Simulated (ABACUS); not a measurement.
# Electronic-structure run of BeS (part 1 of 2)

System: BeS (F-43m, 2 atoms in the cell).
Method: Kohn-Sham DFT of a periodic cell, PBEsol, PseudoDojo NC SR 0.5 PBE standard, no spin polarisation (ABACUS 3.10.1).

The structure derives from an entry of the Crystallography Open Database.

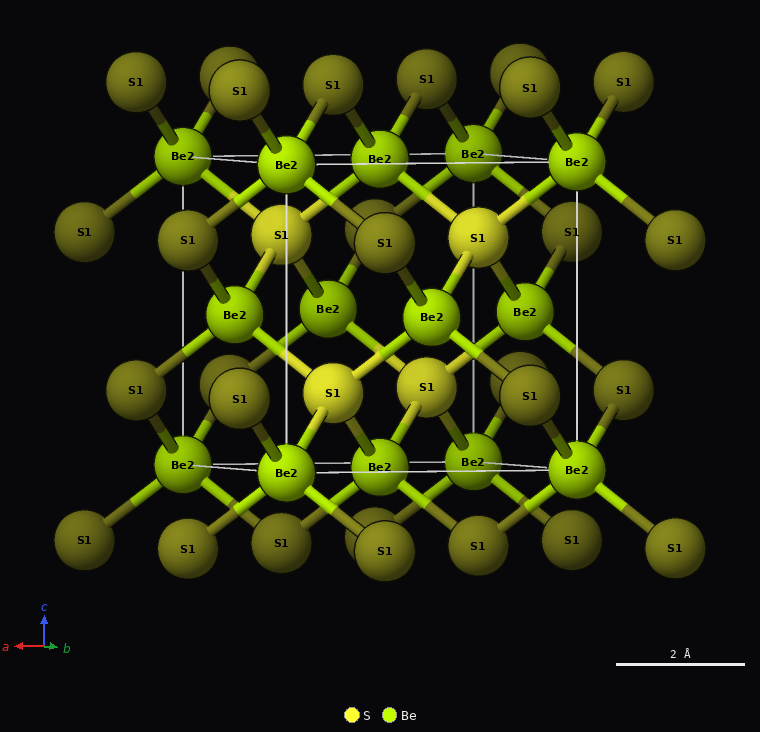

Fig. 1: The structure (ball-and-stick view of the cell 4 times as large as that of the calculation, set on its symmetry axes, seen at an oblique angle; neighbours outside the cell are drawn fainter; atoms are numbered from 1 in the order of the input). An atom can appear more than once, as a periodic image. Near neighbours in the periodic cell (some may lie outside the picture): S has 4 Be at 2.10 Å; Be has 4 S at 2.10 Å.

Input:
```
INPUT_PARAMETERS
suffix              BeS
calculation         scf
basis_type          pw
pseudo_dir          ./
symmetry            1
dft_functional      pbesol
ecutwfc             89
pseudo_rcut         7
nspin               1
nbands              15
ks_solver           dav
smearing_method     fd
smearing_sigma      0.00367493
scf_thr             1e-08
scf_nmax            100
mixing_type         broyden
mixing_beta         0.7
cal_force           1
cal_stress          1
out_chg             1
kpar                4
```

File STRU:
```
ATOMIC_SPECIES
S 32.0600 S.upf
Be 9.0122 Be.upf

LATTICE_CONSTANT
1.8897261246

LATTICE_VECTORS
0.0000000000 2.4250000000 2.4250000000
2.4250000000 0.0000000000 2.4250000000
2.4250000000 2.4250000000 0.0000000000

ATOMIC_POSITIONS
Cartesian

S
0.0
1
3.6375000000 3.6375000000 3.6375000000 1 1 1

Be
0.0
1
0.0000000000 0.0000000000 0.0000000000 1 1 1
```

File KPT:
```
K_POINTS
0
Gamma
7 7 7 0 0 0
```

Hardware: 4 threads of Intel Xeon (Granite Rapids), 32 GiB of memory available, shared host.

Run as:
```bash
OMP_NUM_THREADS=1 mpirun -np 4 abacus > log
```

Output:
```
ABACUS v3.10.1

               Atomic-orbital Based Ab-initio Computation at UStc

 ------------------------------------------------------------------------------------

 READING GENERAL INFORMATION
                           global_out_dir = OUT.BeS/
                           global_in_card = INPUT
                               pseudo_dir = ./
                              orbital_dir =
                                    DSIZE = 4
                                    GSIZE = 1

 READING UNITCELL INFORMATION
                                    ntype = 2
                  lattice constant (Bohr) = 1.88973
              lattice constant (Angstrom) = 1

 READING ATOM TYPE 1
                               atom label = S
                      L=0, number of zeta = 1
                      L=1, number of zeta = 1
                      L=2, number of zeta = 1
             number of atom for this type = 1

 READING ATOM TYPE 2
                               atom label = Be
                      L=0, number of zeta = 1
                      L=1, number of zeta = 1
                      L=2, number of zeta = 1
             number of atom for this type = 1

                        TOTAL ATOM NUMBER = 2
CARTESIAN COORDINATES ( UNIT =       1.889726124600 Bohr ).
    atom                   x                   y                   z     mag                  vx                  vy                  vz
tauc_S1            3.6375000000        3.6375000000        3.6375000000  0.0000        0.0000000000        0.0000000000        0.0000000000
tauc_Be1            0.0000000000        0.0000000000        0.0000000000  0.0000        0.0000000000        0.0000000000        0.0000000000

                          Volume (Bohr^3) = 192.469
                             Volume (A^3) = 28.521

 Lattice vectors: (Cartesian coordinate: in unit of a_0)
                   +0              +2.425              +2.425
               +2.425                  +0              +2.425
               +2.425              +2.425                  +0
 Reciprocal vectors: (Cartesian coordinate: in unit of 2 pi/a_0)
            -0.206186           +0.206186           +0.206186
            +0.206186           -0.206186           +0.206186
            +0.206186           +0.206186           -0.206186
 The esolver type has been set to : ksdft_pw

                PAO radial cut off (Bohr) = 7

 Read in pseudopotential file is S.upf
                     pseudopotential type = NC
          exchange-correlation functional = PBE
                 nonlocal core correction = 1
                        valence electrons = 6
                                     lmax = 2
                           number of zeta = 2
                     number of projectors = 6
                           L of projector = 0
                           L of projector = 0
                           L of projector = 1
                           L of projector = 1
                           L of projector = 2
                           L of projector = 2
 XC functional updated to : pbesol
          exchange-correlation functional = PBESOL
                PAO radial cut off (Bohr) = 7

 Read in pseudopotential file is Be.upf
                     pseudopotential type = NC
          exchange-correlation functional = PBE
                 nonlocal core correction = 0
                        valence electrons = 4
                                     lmax = 1
                           number of zeta = 2
                     number of projectors = 4
                           L of projector = 0
                           L of projector = 0
                           L of projector = 1
                           L of projector = 1
 XC functional updated to : pbesol
          exchange-correlation functional = PBESOL
     initial pseudo atomic orbital number = 6

 SETUP THE ELECTRONS NUMBER
             electron number of element S = 6
       total electron number of element S = 6
            electron number of element Be = 4
      total electron number of element Be = 4
            AUTOSET number of electrons:  = 10
                           occupied bands = 5
                                   NBANDS = 15
                                   NLOCAL = 18

%%%%%%%%%%%%%%%%%%%%%%%%%%%%%%%%%%%%%%%%%%%%%%%%%%%%%%%%%%%%%%%%%%%%%%%%%%%%%%%%%%%%%%%%%%%%%%%%%%%%%%%%%%
 Warning: the number of valence electrons in pseudopotential > 2 for Be: [He] 2s2
 Pseudopotentials with additional electrons can yield (more) accurate outcomes, but may be less efficient.
 If you're confident that your chosen pseudopotential is appropriate, you can safely ignore this warning.
%%%%%%%%%%%%%%%%%%%%%%%%%%%%%%%%%%%%%%%%%%%%%%%%%%%%%%%%%%%%%%%%%%%%%%%%%%%%%%%%%%%%%%%%%%%%%%%%%%%%%%%%%%

 SETUP THE PLANE WAVE BASIS
 energy cutoff for charge/potential (unit:Ry) = 356
            fft grid for charge/potential = [ 40, 40, 40 ]
                        fft grid division = [ 1, 1, 1 ]
        big fft grid for charge/potential = [ 40, 40, 40 ]
                                     nbxx = 64000
                                     nrxx = 64000

 SETUP PLANE WAVES FOR CHARGE/POTENTIAL
                    number of plane waves = 22075
                         number of sticks = 1039

 PARALLEL PW FOR CHARGE/POTENTIAL
     PROC   COLUMNS(POT)             PW
        1           1039          22075
 --------------- sum -------------------
        1           1039          22075
                            number of |g| = 255
                                  max |g| = 32.1394
                                  min |g| = 0

----------- Double Check Mixing Parameters Begin ------------
mixing_type: broyden
mixing_beta: 0.7
mixing_gg0: 1
mixing_gg0_min: 0.1
mixing_ndim: 8
----------- Double Check Mixing Parameters End ------------

 LATTICE VECTORS: (CARTESIAN COORDINATE: IN UNIT OF A0)
                   +0              +2.425              +2.425
               +2.425                  +0              +2.425
               +2.425              +2.425                  +0
                       right hand lattice = 1
                                   NORM_A = 3.42947
                                   NORM_B = 3.42947
                                   NORM_C = 3.42947
                           ALPHA (DEGREE) = 60
                           BETA  (DEGREE) = 60
                           GAMMA (DEGREE) = 60

 The lattice vectors have been changed (STRU_SIMPLE.cif)

(for optimal symmetric configuration:)
                             BRAVAIS TYPE = 3
                     BRAVAIS LATTICE NAME = 03. Cubic F (face-centered)
                                    ibrav = 3
                                    IBRAV = 3
                                  BRAVAIS = FACE CENTERED CUBIC
                       LATTICE CONSTANT A = 4.85
Original cell was already a primitive cell.
                        ROTATION MATRICES = 48
              PURE POINT GROUP OPERATIONS = 24
                   SPACE GROUP OPERATIONS = 24
                                       C2 = 3
                                       C3 = 8
                                       C4 = 0
                                       C6 = 0
                                       S1 = 6
                                       S3 = 0
                                       S4 = 6
                                       S6 = 0
                              POINT GROUP = T_d
                                       C2 = 3
                                       C3 = 8
                                       C4 = 0
                                       C6 = 0
                                       S1 = 6
                                       S3 = 0
                                       S4 = 6
                                       S6 = 0
               POINT GROUP IN SPACE GROUP = T_d

 SETUP K-POINTS
                                    nspin = 1
                   Input type of k points = Monkhorst-Pack(Gamma)
                                   nkstot = 343
                       right hand lattice = 1
(for reciprocal lattice: )
                             BRAVAIS TYPE = 2
                     BRAVAIS LATTICE NAME = 02. Cubic I (body-centered)
                                    ibrav = 2
                       right hand lattice = 1
(for k-lattice: )
                             BRAVAIS TYPE = 2
                     BRAVAIS LATTICE NAME = 02. Cubic I (body-centered)
                                    ibrav = 2
                       right hand lattice = 1
                        ROTATION MATRICES = 48
                               nkstot_ibz = 20
K-POINTS REDUCTION ACCORDING TO SYMMETRY
     IBZ    DIRECT_X    DIRECT_Y    DIRECT_Z  WEIGHT  ibz2bz
       1  0.00000000  0.00000000  0.00000000  0.0029       0
       2  0.14285714  0.14285714  0.14285714  0.0233       1
       3  0.28571429  0.28571429  0.28571429  0.0233       2
       4  0.42857143  0.42857143  0.42857143  0.0233       3
       5  0.14285714  0.14285714  0.00000000  0.0175       8
       6  0.28571429  0.14285714  0.28571429  0.0700       9
       7  0.42857143  0.28571429  0.42857143  0.0700      10
       8 -0.42857143  0.42857143  0.42857143  0.0700      11
       9  0.42857143  0.28571429  0.28571429  0.0700      12
      10  0.28571429  0.14285714  0.14285714  0.0350      13
      11  0.28571429  0.28571429  0.00000000  0.0175      16
      12  0.42857143  0.42857143  0.14285714  0.0700      17
      13 -0.28571429  0.42857143  0.42857143  0.0700      18
      14 -0.42857143  0.28571429  0.28571429  0.0350      19
      15  0.42857143  0.42857143  0.00000000  0.0175      24
      16 -0.14285714  0.42857143  0.42857143  0.0350      25
      17  0.42857143  0.28571429  0.14285714  0.0700      66
      18 -0.42857143  0.42857143  0.28571429  0.1399      67
      19 -0.42857143  0.42857143  0.14285714  0.0700      74
      20 -0.28571429  0.42857143  0.28571429  0.0700      75

                               nkstot now = 20
[... K-POINTS DIRECT COORDINATES: 20 rows ...]
```
